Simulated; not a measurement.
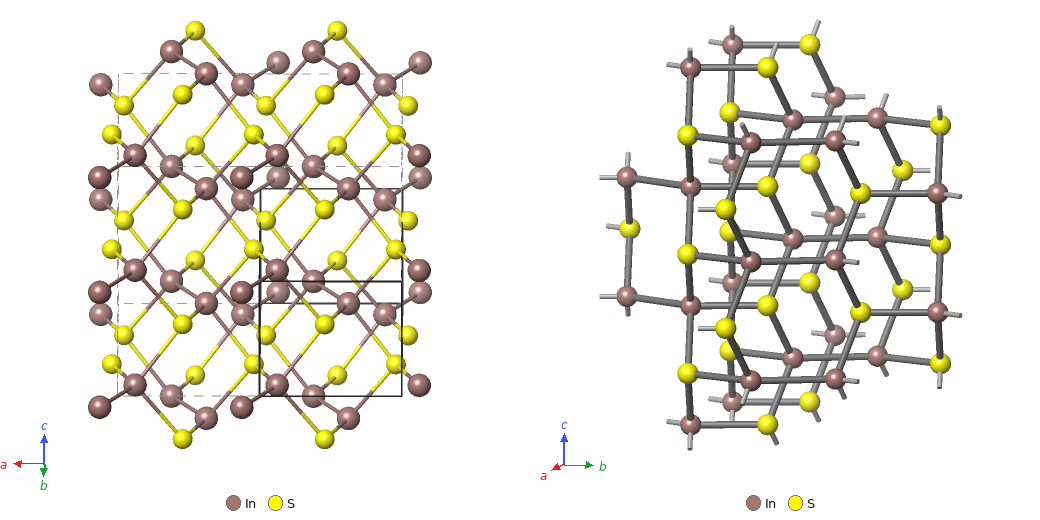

Left: the structure. Right: its underlying net. Nodes are coloured by element. Short stubs are edges that leave the cut-out.

System InS (space group Pnnm, No. 58); source of the atomic positions: the geometry relaxed with DFT, r2SCAN, plane waves, PAW.

Bonds are taken as In–In below 3.2 Å and In–S below 2.9 Å; no other contact counts. Atoms with one bond or none are removed and atoms with two bonds are replaced by edges, until no such atom is left.

The result is a binodal (3,4)-connected, three-periodic net: S is a 3-connected node; In is a 4-connected node, in the ratio 1:1. It is a single net, without interpenetration.

```tsv
node	links	point symbol	coordination sequence
S	3	6^3	3 9 17 31 51 72 93 129
In	4	6^5.8	4 9 19 35 50 70 102 127
```

The r2SCAN relaxation behind this (8 atoms in its input) took 92 s of wall time on 2 threads of AMD EPYC 7R13 (Zen 3), with a peak memory of 1.1 GiB. The host was shared, so the time is rough. The program was a development build.
